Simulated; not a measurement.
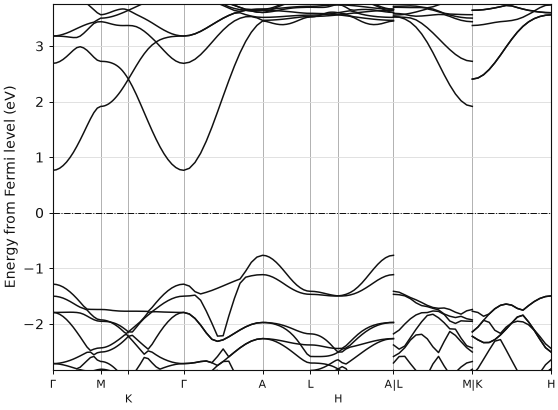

Band structure. Energies are counted from the Fermi level.

Which of these calculations gave it?
A. zincblende SiC, space group F-43m, 2 atoms in the primitive cell (cubic a = 4.358 Å); r2SCAN
B. La$_{2}$O$_{3}$, space group P-62m (No. 189), 5 atoms in the cell (a = 6.267 Å, c = 3.300 Å (hexagonal axes)); PBE
C. bcc W, space group Im-3m (No. 229), 1 atom in the primitive cell (cubic a = 3.165 Å); LDA
D. bcc Sn, space group Im-3m, 1 atom in the primitive cell (cubic a = 3.789 Å); PBEsol

B. The bands leave a gap. The gap along this path is 1.53 eV and indirect, from the valence-band top at A to the conduction-band bottom at Γ; the smallest direct gap is 2.05 eV, at Γ. The top valence level at A is a single band, not degenerate (spin aside). The top valence band spans 1.1 eV and the lowest conduction band 2.8 eV. A hexagonal (primitive) lattice: the path Γ–M–K–Γ–A–L–H–A|L–M|K–H runs through the special points of its Brillouin zone.

Computed with an electronic-structure code: PBE, built-in PAW, no spin polarisation, no spin-orbit coupling, 5×5×8 k mesh, 420 eV cutoff, Fermi-Dirac smearing of 0.05 eV.

Spin-orbit coupling is left out, which matters for La. Semilocal functionals put the empty 4f levels of La too low. LDA, GGA and most meta-GGA functionals understate gaps. The usual form of La2O3 is the A type (P-3m1).

Wall times: LDA band structure, 1 s on 2 threads; PBEsol band structure, 5.7 s on one thread; r2SCAN band structure (2 atoms), 19 s on one thread; PBE band structure (5 atoms), 20 s on 2 threads. They ran on various AMD EPYC, Arm Neoverse and Intel Xeon processors. This isn't a like-for-like benchmark. The hosts were shared, so the times are rough. The program was a development build.
